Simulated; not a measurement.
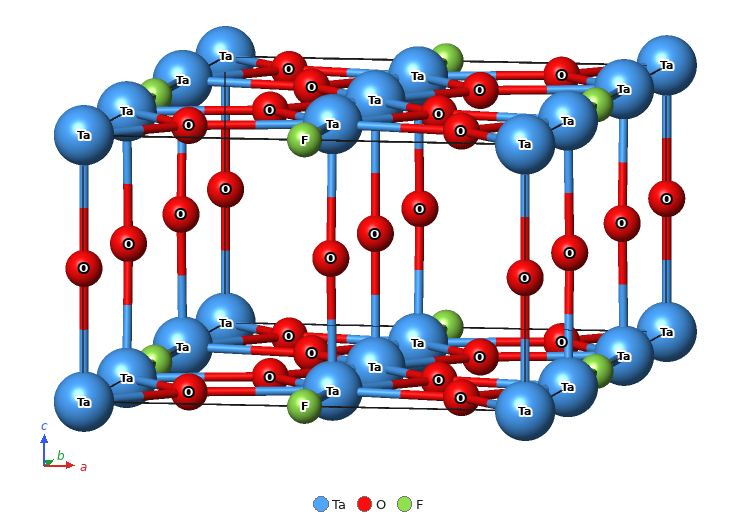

We look at a ball-and-stick model of the crystal slightly off an axis. The parallelepiped is the conventional unit cell.

The composition is Ta3O7F.

### How many neighbours does F have, and of what kind?

Two Ta in a linear arrangement.

### Is the bonded network molecular, chain-like, layered or three-dimensional?

The bonds build a three-dimensional framework.

The starting point was a structure listed in the Materials Project. Earlier steps of the study may have refined or changed the cell and positions. It was run through an electronic-structure code as a DFT input.

At this level of theory the cell isn't at rest (stretched, at -6 GPa), so its distances can differ from those at equilibrium, the more so the softer the solid.

The LDA single point behind this (11 atoms in its input) took 4.9 s of wall time on 4 threads of Intel Xeon Platinum 8488C (Sapphire Rapids), with a peak memory of 0.65 GiB. The host was shared with other jobs. The program was a development build.
